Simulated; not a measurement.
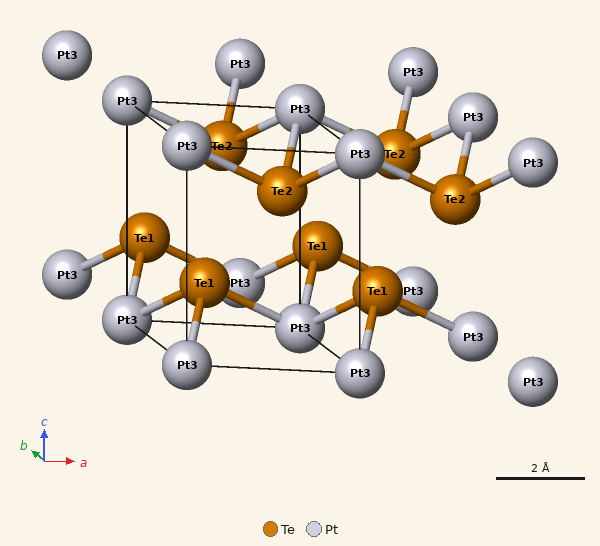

The structure as given in the input (ball-and-stick view of the cell of the calculation, repeated 2 × 2 × 1, seen slightly off an axis; atoms are numbered from 1 in the order of the input).

# PtTe2: geometry relaxation (part 1 of 2)

- system: PtTe2 (P-3m1, 3 atoms in the cell)
- method: DFT PBE, scalar-relativistic, plane waves, PAW, no spin polarisation

The structure derives from an entry of the Crystallography Open Database. Figures and captions count atoms from 1; the log counts them from 0 in places.

Log:
```
Engine: dft, x86_64-unknown-linux-gnu
Pseudopotentials: kind: paw
Pseudopotential: Te, paw, valence charge 16, recommended cutoff 420 eV (normal), Te.paw
Pseudopotential: Pt, paw, valence charge 18, recommended cutoff 420 eV (normal), Pt.paw
Functional definition: PBE
  parameter kappa = 0.804
  parameter beta = 0.06672455060314922
  exchange = pbe_x(kappa = kappa, mu = beta*pi^2/3)
  correlation = pbe_c(beta = beta)
Crystal: 3 atoms, lattice volume = 72.871 Å³
Basis set: ecut = 420 eV, 1409 PW (Γ), exchange–correlation on 54×54×72 points (8 copies of the dense FFT grid, shifted against one another)
Bands: 30, of which v1, the nominal top of the filled ones, is band 25 counted from 1 (24 counted from 0)
Symmetry: 12 space group operations
Space group: P-3m1 (ITA 164), of the structure as read, at distance tolerance 4.2e-5 Å
k-points: 94 of 800
Non-local potential: Te, projectors of the file, l = 0: 2, l = 1: 2, l = 2: 2, l = 3: 2
Non-local potential: Pt, projectors of the file, l = 0: 3, l = 1: 2, l = 2: 2, l = 3: 1
PAW form: soft (Blöchl's): semilocal exchange-correlation on the pseudo side does not see the compensation charge
PAW one-centre angular grid: Te, 590 points (default); XC on 64 Gauss nodes
PAW one-centre angular grid: Pt, 590 points (default); XC on 64 Gauss nodes
Initial density: superposition of atomic densities (neutral atoms: chi_scale 0, normalization atom), corrected by the library's trained network
Initial wavefunctions: pseudopotential atomic-orbital guess
Functional: x = pbe(κ = 0.804, μ = 0.2195149727645171), c = pbe(β = 0.06672455060314922)
SCF iter   1: F=—  HF=-26483.970028 eV  |F-HF|=—  |Δ(HF+E_count)|=         —  Δρ=2.51e-3  dr2=5.24e-3  ethr=1.77e-3  ⟨swp⟩=6.5  Hψ=12351  notcnv=0
preconditioner: auto → LDOS  [metal: Δε(μ)=0.034 eV  Ē_g=9.151 eV  σ=0.050 eV  W_gap=0.37  n_scr=22 (ndim 8)  ℏωp=20.4 eV  f_vac=0.016  D(μ)=1.50/eV (n_scr^D=8)  β→1.0]
SCF iter   2: F=—  HF=-26483.970957 eV  |F-HF|=—  |Δ(HF+E_count)|=   9.29e-4  Δρ=1.84e-3  dr2=3.78e-3  ethr=1.05e-5  ⟨swp⟩=2.0  Hψ=6215  notcnv=0  defer=81
SCF iter   3: F=—  HF=-26483.969746 eV  |F-HF|=—  |Δ(HF+E_count)|=   1.21e-3  Δρ=3.14e-4  dr2=7.73e-5  ethr=7.57e-6  ⟨swp⟩=2.0  Hψ=4893  notcnv=0  defer=81
SCF iter   4: F=—  HF=-26483.969737 eV  |F-HF|=—  |Δ(HF+E_count)|=   8.82e-6  Δρ=5.51e-5  dr2=1.39e-6  ethr=1.55e-7  ⟨swp⟩=2.0  Hψ=4710  notcnv=0  defer=81
iter 5 did not close the SCF: its close was put off for the readings that it lacked (scf_convergence_deferred on its scf_iter line)
SCF iter   5: F=-26483.969740 eV  HF=-26483.969740 eV  |F-HF|=7.50e-8  |Δ(HF+E_count)|=   3.03e-6  Δρ=1.03e-5  dr2=4.93e-8  ethr=2.79e-9  ⟨swp⟩=2.0  Hψ=3775  notcnv=0  defer=81
SCF iter   6: F=-26483.969740 eV  HF=-26483.969740 eV  |F-HF|=6.15e-10  |Δ(HF+E_count)|=   9.11e-8  Δρ=2.03e-6  dr2=2.52e-9  ethr=9.87e-11  ⟨swp⟩=6.9  Hψ=12040  notcnv=0
SCF 1 converged in 6 iterations: F = -26483.969740 eV  dr2 = 2.52e-9
  greatest PAW one-centre occupation: 1.000 electrons in one spin orbital (limit 2), on the Pt atom at site 2 (counted from 0), in its partial waves of l = 0
relax step   1: F+E_penalty+E_count = -26483.96974005 eV  Δ(F+E_penalty+E_count) = +0.000e0 eV  max|allowed force component| = 9.323e-1 eV/Å  Δτ_max = 0.0000 Å  P = +7.855 GPa  Ω = 72.871 Å³  fix = [volume]  reactions: volume +7.855 GPa  (6 SCF iters, dr2 threshold 1.00e-7 eV, accepted)
Initial density: handed on by an earlier stage of this run
Initial wavefunctions: those handed on with the density
iter 1 solved again at ethr=1.40e-4 eV; its pass at ethr=3.10e-3 eV (dr2=6.99e-2 eV) is discarded
SCF iter   1: F=—  HF=-26483.917390 eV  |F-HF|=—  |Δ(HF+E_count)|=         —  Δρ=1.10e-2  dr2=7.31e-2  ethr=1.40e-4  ⟨swp⟩=1.6  Hψ=15041  notcnv=0
preconditioner: auto → Kerker (q_TF=auto, 2.562 Å⁻¹)  [metal: Δε(μ)=0.031 eV  Ē_g=8.751 eV  σ=0.050 eV  W_gap=0.32  n_scr=22 (ndim 8)  ℏωp=20.4 eV  f_vac=0.006  D(μ)=2.41/eV (n_scr^D=22)]
SCF iter   2: F=—  HF=-26483.910031 eV  |F-HF|=—  |Δ(HF+E_count)|=   7.36e-3  Δρ=5.49e-3  dr2=1.20e-2  ethr=1.40e-4  ⟨swp⟩=2.1  Hψ=3715  notcnv=0
SCF iter   3: F=—  HF=-26483.910435 eV  |F-HF|=—  |Δ(HF+E_count)|=   4.04e-4  Δρ=2.62e-3  dr2=3.89e-3  ethr=2.39e-5  ⟨swp⟩=1.0  Hψ=2821  notcnv=0
SCF iter   4: F=—  HF=-26483.910454 eV  |F-HF|=—  |Δ(HF+E_count)|=   1.93e-5  Δρ=4.85e-4  dr2=2.51e-4  ethr=7.78e-6  ⟨swp⟩=2.3  Hψ=3703  notcnv=0
SCF iter   5: F=—  HF=-26483.910499 eV  |F-HF|=—  |Δ(HF+E_count)|=   4.47e-5  Δρ=1.29e-4  dr2=1.79e-5  ethr=5.02e-7  ⟨swp⟩=2.2  Hψ=3722  notcnv=0
SCF iter   6: F=—  HF=-26483.910507 eV  |F-HF|=—  |Δ(HF+E_count)|=   8.12e-6  Δρ=5.23e-5  dr2=2.88e-6  ethr=3.58e-8  ⟨swp⟩=3.0  Hψ=4827  notcnv=0
SCF iter   7: F=—  HF=-26483.910509 eV  |F-HF|=—  |Δ(HF+E_count)|=   1.38e-6  Δρ=1.70e-5  dr2=4.52e-7  ethr=5.77e-9  ⟨swp⟩=2.0  Hψ=4734  notcnv=0
SCF iter   8: F=-26483.910509 eV  HF=-26483.910509 eV  |F-HF|=1.20e-9  |Δ(HF+E_count)|=   4.09e-8  Δρ=5.08e-6  dr2=3.38e-8  ethr=6.00e-10  ⟨swp⟩=5.8  Hψ=10836  notcnv=0
SCF 2 converged in 8 iterations: F = -26483.910509 eV  dr2 = 3.38e-8
relax step   2: F+E_penalty+E_count = -26483.91050855 eV  Δ(F+E_penalty+E_count) = +5.923e-2 eV  max|allowed force component| = 1.083e0 eV/Å  Δτ_max = 0.1949 Å  P = +0.362 GPa  Ω = 72.871 Å³  fix = [volume]  (8 SCF iters, dr2 threshold 3.00e-7 eV, rejected (line search))
iter 1 solved again at ethr=4.65e-5 eV; its pass at ethr=3.10e-3 eV (dr2=2.32e-2 eV) is discarded
SCF iter   1: F=—  HF=-26484.049269 eV  |F-HF|=—  |Δ(HF+E_count)|=         —  Δρ=6.32e-3  dr2=2.35e-2  ethr=4.65e-5  ⟨swp⟩=1.6  Hψ=14979  notcnv=0
preconditioner: auto → Kerker (q_TF=auto, 2.562 Å⁻¹)  [metal: Δε(μ)=0.031 eV  Ē_g=8.919 eV  σ=0.050 eV  W_gap=0.34  n_scr=22 (ndim 8)  ℏωp=20.4 eV  f_vac=0.009  D(μ)=2.19/eV (n_scr^D=20)]
SCF iter   2: F=—  HF=-26484.046422 eV  |F-HF|=—  |Δ(HF+E_count)|=   2.85e-3  Δρ=2.97e-3  dr2=3.27e-3  ethr=4.65e-5  ⟨swp⟩=2.0  Hψ=3511  notcnv=0
SCF iter   3: F=—  HF=-26484.046447 eV  |F-HF|=—  |Δ(HF+E_count)|=   2.53e-5  Δρ=1.43e-3  dr2=1.01e-3  ethr=6.54e-6  ⟨swp⟩=1.1  Hψ=2831  notcnv=0
SCF iter   4: F=—  HF=-26484.046460 eV  |F-HF|=—  |Δ(HF+E_count)|=   1.26e-5  Δρ=2.23e-4  dr2=4.67e-5  ethr=2.02e-6  ⟨swp⟩=2.1  Hψ=3642  notcnv=0
SCF iter   5: F=—  HF=-26484.046483 eV  |F-HF|=—  |Δ(HF+E_count)|=   2.30e-5  Δρ=6.80e-5  dr2=5.59e-6  ethr=9.35e-8  ⟨swp⟩=2.2  Hψ=4103  notcnv=0
SCF iter   6: F=—  HF=-26484.046486 eV  |F-HF|=—  |Δ(HF+E_count)|=   3.48e-6  Δρ=2.86e-5  dr2=1.06e-6  ethr=1.12e-8  ⟨swp⟩=2.2  Hψ=4120  notcnv=0
SCF iter   7: F=—  HF=-26484.046486 eV  |F-HF|=—  |Δ(HF+E_count)|=   4.11e-7  Δρ=9.38e-6  dr2=1.30e-7  ethr=2.13e-9  ⟨swp⟩=2.1  Hψ=4776  notcnv=0
SCF iter   8: F=—  HF=-26484.046486 eV  |F-HF|=—  |Δ(HF+E_count)|=   1.44e-8  Δρ=3.41e-6  dr2=1.79e-8  ethr=2.59e-10  ⟨swp⟩=2.3  Hψ=4210  notcnv=0
SCF iter   9: F=—  HF=-26484.046486 eV  |F-HF|=—  |Δ(HF+E_count)|=   4.21e-9  Δρ=1.29e-6  dr2=1.53e-9  ethr=3.59e-11  ⟨swp⟩=2.0  Hψ=3741  notcnv=0
SCF iter  10: F=-26484.046486 eV  HF=-26484.046486 eV  |F-HF|=1.02e-10  |Δ(HF+E_count)|=   1.16e-9  Δρ=5.65e-7  dr2=2.74e-10  ethr=1.00e-12  ⟨swp⟩=5.1  Hψ=9709  notcnv=0
SCF 3 converged in 10 iterations: F = -26484.046486 eV  dr2 = 2.74e-10
relax step   3: F+E_penalty+E_count = -26484.04648608 eV  Δ(F+E_penalty+E_count) = -7.675e-2 eV  max|allowed force component| = 1.470e-1 eV/Å  Δτ_max = 0.0922 Å  P = +3.208 GPa  Ω = 72.871 Å³  energy of the carried Pulay correction = +6.510e-18 eV  fix = [volume]  reactions: volume +3.208 GPa  (10 SCF iters, accepted)
iter 1 solved again at ethr=3.89e-7 eV; its pass at ethr=3.10e-3 eV (dr2=1.95e-4 eV) is discarded
SCF iter   1: F=—  HF=-26484.048555 eV  |F-HF|=—  |Δ(HF+E_count)|=         —  Δρ=6.90e-4  dr2=2.40e-4  ethr=3.89e-7  ⟨swp⟩=3.0  Hψ=14818  notcnv=0
preconditioner: auto → Kerker (q_TF=auto, 2.562 Å⁻¹)  [metal: Δε(μ)=0.033 eV  Ē_g=8.952 eV  σ=0.050 eV  W_gap=0.36  n_scr=22 (ndim 8)  ℏωp=20.4 eV  f_vac=0.009  D(μ)=2.09/eV (n_scr^D=20)]
SCF iter   2: F=—  HF=-26484.048551 eV  |F-HF|=—  |Δ(HF+E_count)|=   3.39e-6  Δρ=3.63e-4  dr2=5.64e-5  ethr=3.89e-7  ⟨swp⟩=2.1  Hψ=3805  notcnv=0
SCF iter   3: F=—  HF=-26484.048548 eV  |F-HF|=—  |Δ(HF+E_count)|=   3.20e-6  Δρ=1.29e-4  dr2=1.45e-5  ethr=1.13e-7  ⟨swp⟩=1.1  Hψ=2825  notcnv=0
SCF iter   4: F=—  HF=-26484.048547 eV  |F-HF|=—  |Δ(HF+E_count)|=   1.07e-6  Δρ=3.46e-5  dr2=1.61e-6  ethr=2.90e-8  ⟨swp⟩=2.0  Hψ=3518  notcnv=0
SCF iter   5: F=-26484.048547 eV  HF=-26484.048547 eV  |F-HF|=1.70e-9  |Δ(HF+E_count)|=   7.30e-8  Δρ=1.10e-5  dr2=1.74e-7  ethr=6.00e-10  ⟨swp⟩=4.0  Hψ=11930  notcnv=0
SCF 4 converged in 5 iterations: F = -26484.048547 eV  dr2 = 1.74e-7
relax step   4: F+E_penalty+E_count = -26484.04854719 eV  Δ(F+E_penalty+E_count) = -2.061e-3 eV  max|allowed force component| = 1.267e-2 eV/Å  Δτ_max = 0.0117 Å  P = +3.579 GPa  Ω = 72.871 Å³  fix = [volume]  reactions: volume +3.579 GPa  (5 SCF iters, dr2 threshold 3.00e-7 eV, accepted)
Basis set: ecut = 420 eV, 1409 PW (Γ), exchange–correlation on 60×60×72 points (8 copies of the dense FFT grid, shifted against one another)
Initial wavefunctions: pseudopotential atomic-orbital guess (no wavefunctions were taken with the density)
iter 1 solved again at ethr=9.50e-8 eV; its pass at ethr=3.10e-3 eV (dr2=4.75e-5 eV) is discarded
SCF iter   1: F=—  HF=-26484.048396 eV  |F-HF|=—  |Δ(HF+E_count)|=         —  Δρ=1.39e-4  dr2=5.12e-7  ethr=9.50e-8  ⟨swp⟩=3.9  Hψ=19509  notcnv=0
preconditioner: auto → Kerker (q_TF=auto, 2.562 Å⁻¹)  [metal: Δε(μ)=0.033 eV  Ē_g=8.953 eV  σ=0.050 eV  W_gap=0.36  n_scr=22 (ndim 8)  ℏωp=20.4 eV  f_vac=0.009  D(μ)=2.08/eV (n_scr^D=20)]
SCF iter   2: F=—  HF=-26484.048516 eV  |F-HF|=—  |Δ(HF+E_count)|=   1.21e-4  Δρ=7.10e-5  dr2=1.96e-7  ethr=1.02e-9  ⟨swp⟩=2.5  Hψ=4943  notcnv=0
SCF iter   3: F=—  HF=-26484.048553 eV  |F-HF|=—  |Δ(HF+E_count)|=   3.72e-5  Δρ=4.45e-6  dr2=3.11e-8  ethr=3.91e-10  ⟨swp⟩=2.1  Hψ=3554  notcnv=0
SCF iter   4: F=—  HF=-26484.048554 eV  |F-HF|=—  |Δ(HF+E_count)|=   4.28e-8  Δρ=2.52e-6  dr2=6.68e-9  ethr=6.21e-11  ⟨swp⟩=2.0  Hψ=3709  notcnv=0
SCF iter   5: F=-26484.048554 eV  HF=-26484.048554 eV  |F-HF|=9.06e-10  |Δ(HF+E_count)|=   4.70e-9  Δρ=7.75e-7  dr2=4.46e-10  ethr=1.00e-12  ⟨swp⟩=3.7  Hψ=12226  notcnv=0
SCF 5 converged in 5 iterations: F = -26484.048554 eV  dr2 = 4.46e-10
relax step   5: F+E_penalty+E_count = -26484.04855352 eV  Δ(F+E_penalty+E_count) = -6.328e-6 eV  max|allowed force component| = 1.271e-2 eV/Å  Δτ_max = 0.0000 Å  P = +3.579 GPa  Ω = 72.871 Å³  fix = [volume]  reactions: volume +3.579 GPa  stress off target by 6.18e-2 GPa on what of the cell is left free  SCF on the basis re-selected at this cell (its energy is not comparable with the rows above)  (5 SCF iters)
```

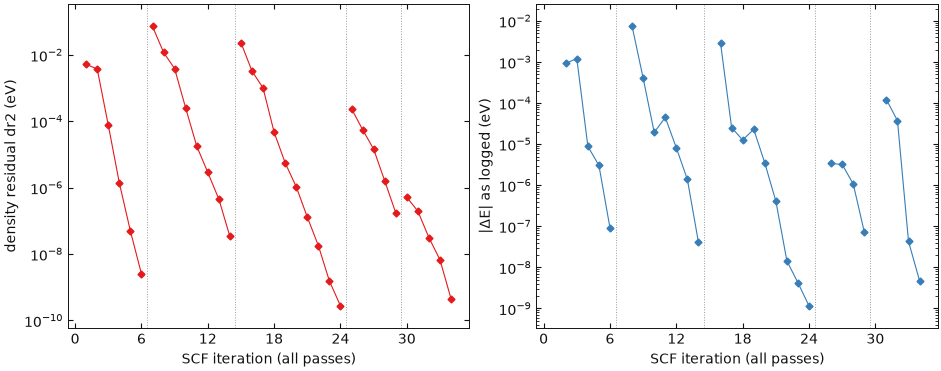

Convergence of the self-consistent field: density residual dr2 and size of the energy change against the SCF iteration. The dotted lines part the SCF passes of the relaxation: geometry steps, rejected trials and re-solves on a re-selected basis. The 5 passes take 5 to 10 iterations each, 34 in all.

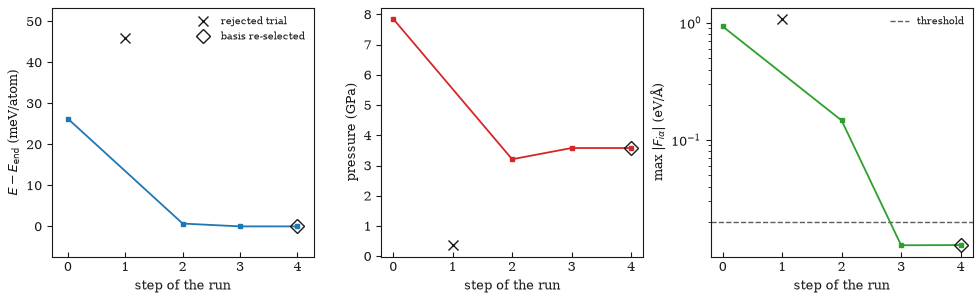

Progress of the relaxation, step by step (the first geometry is step 0 here and step 1 in the log).

The PBE fixed-volume relaxation behind this (3 atoms in its input) took 15 s of wall time on 4 threads of Intel Xeon Platinum 8259CL (Skylake/Cascade Lake), with a peak memory of 0.57 GiB. Launch command: `dft run input.yaml --threads 4 --pin off --max-ram 9216MiB --backend cpu --events-out ev --progress --plain --runs-dir out`. The host was shared with other jobs. The program was a development build.
